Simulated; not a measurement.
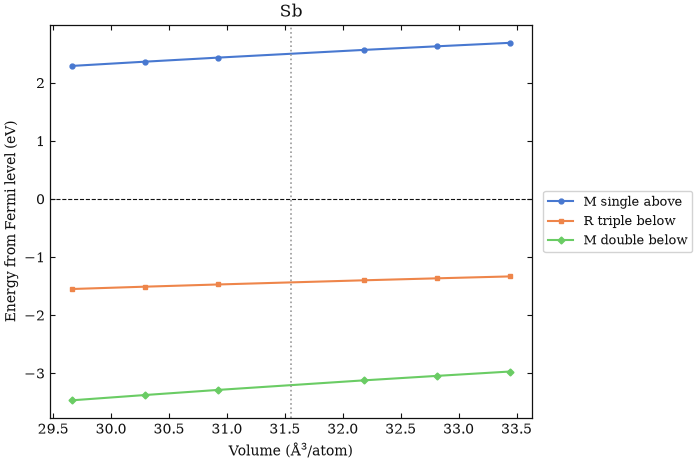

Levels at named k points against volume, from the Fermi level of each run. Each is named by its point, its degeneracy (spin aside) and its side of the Fermi level at the middle volume, where it is the nearest level on that side. One run is left out (dotted line).

System: simple cubic Sb, space group Pm-3m (No. 221), 1 atom in the cell. The cell is scaled at fixed shape and fractional positions; at the middle volume, cubic a = 3.160 Å. Method: LDA, built-in PAW, no spin polarisation, no spin-orbit coupling, 8×8×8 k mesh, 420 eV cutoff, Fermi-Dirac smearing of 0.05 eV.

```
       volume  M single above (eV)  R triple below (eV)  M double below (eV)
29.66 Å³/atom                 2.29                −1.55                −3.47
30.29 Å³/atom                 2.36                −1.51                −3.38
30.92 Å³/atom                 2.43                −1.47                −3.29
32.19 Å³/atom                 2.56                −1.40                −3.12
32.82 Å³/atom                 2.63                −1.37                −3.05
33.45 Å³/atom                 2.69                −1.33                −2.97
```

**Estimate the levels at 31.55 Å³/atom.**

Fits against the logarithm of the volume give +2.50 eV for M single above, −1.44 eV for R triple below and −3.21 eV for M double below. The run gives +2.50, −1.44 and −3.20 eV; the largest miss is under 0.01 eV.

**Does any of these levels cross the Fermi level?**

No: each stays on its side over the whole range; the nearest approach is 1.33 eV.

Spin-orbit coupling is left out, which matters for Sb. The PAW data sets were made with another functional. The k mesh is thin for a metal, so its Fermi level is uncertain. This isn't the form of Sb at room conditions, which is rhombohedral. The Fermi level is that of this mesh and smearing. The pressure runs from −3 to −8 GPa along the series.

Wall times: LDA band structure, 1.1 s on 2 threads of Arm Neoverse V2; LDA single point (6 runs), 1.4 to 2.1 s each on 2 threads of Intel Xeon at 2.5 GHz (Skylake/Cascade Lake). Launch command: `dft run input.yaml --threads 2 --pin off --max-ram 5632MiB --backend cpu --events-out ev --progress --plain --runs-dir out`. The times give a sense of scale, and aren't a controlled comparison. The hosts were shared, and the program was a development build.
